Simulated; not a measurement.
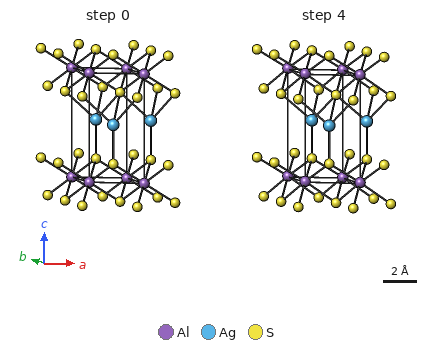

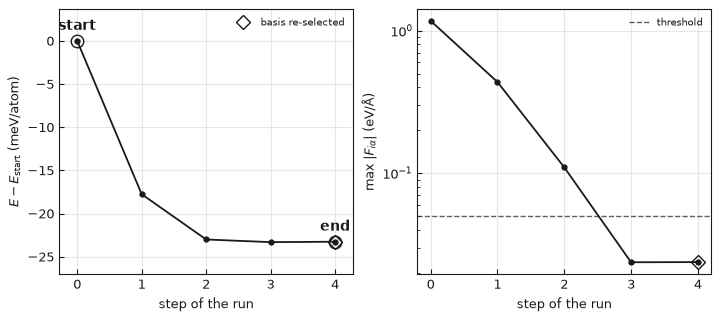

First and last geometry of a relaxation of a crystal of AlAgS2 (set up in P3m1) (coarse preliminary run), with the history of the run. The picture is a ball-and-stick view of the cell of the calculation, seen from a free direction.

All numbers below come from an electronic-structure code, DFT PBEsol, scalar-relativistic, plane waves, PAW. Set-up: plane-wave cutoff 420 eV; k-point mesh 6 × 6 × 4; occupations gaussian; smearing width 0.1 eV; no spin polarisation; cell and atoms relaxed; force threshold 0.05 eV/Å; at most 80 steps.

### Did the run converge, and what did it change?

It converged. The energy falls by 23.3 meV per atom in 3 accepted moves (4 points after the start). The largest force component goes from 1.2 to 0.024 eV/Å. The pressure goes from −0.24 to 0.12 GPa. The SCF was repeated once at an unchanged geometry on a basis and grid sized afresh for the cell, which shifted the energy by less than 0.05 meV per atom at most. An S atom moves most relative to the cell: 0.096 Å along −c. Largest moves by element: S 0.096 Å, Al 0.053 Å, Ag 0.003 Å. Cell: a = b 3.500 → 3.496 Å (−0.1 %), c 6.840 → 6.747 Å (−1.4 %). Volume −1.6 %. Near-neighbour distances that change, for instance: Ag–S 2.733 → 2.650 Å, Al–S 2.388 → 2.459 Å, Ag–S 2.456 → 2.385 Å, Al–S 2.388 → 2.370 Å. Bond angles that change, for instance: Al–S–Ag 169.9° → 174.4°, S–Al–S 94.3° → 90.6°, Al–S–Al 94.3° → 90.6°. The space group stays P3m1 (No. 156).

```json
{"step": "0", "E − E(0), meV/atom": "0.00", "largest force component, eV/Å": "1.1729", "pressure, GPa": "-0.24", "volume, Å³/atom": "18.141", "note": ""}
{"step": "1", "E − E(0), meV/atom": "-17.76", "largest force component, eV/Å": "0.4360", "pressure, GPa": "0.44", "volume, Å³/atom": "17.683", "note": ""}
{"step": "2", "E − E(0), meV/atom": "-23.00", "largest force component, eV/Å": "0.1097", "pressure, GPa": "-0.13", "volume, Å³/atom": "17.890", "note": ""}
{"step": "3", "E − E(0), meV/atom": "-23.31", "largest force component, eV/Å": "0.0237", "pressure, GPa": "0.12", "volume, Å³/atom": "17.853", "note": ""}
{"step": "4", "E − E(0), meV/atom": "-23.26", "largest force component, eV/Å": "0.0237", "pressure, GPa": "0.12", "volume, Å³/atom": "17.853", "note": "same geometry, new basis"}
```

Timing: the PBEsol cell relaxation behind this (4 atoms in its input) needed 24 s of wall time on one thread (processor not recorded). The program was a development build.
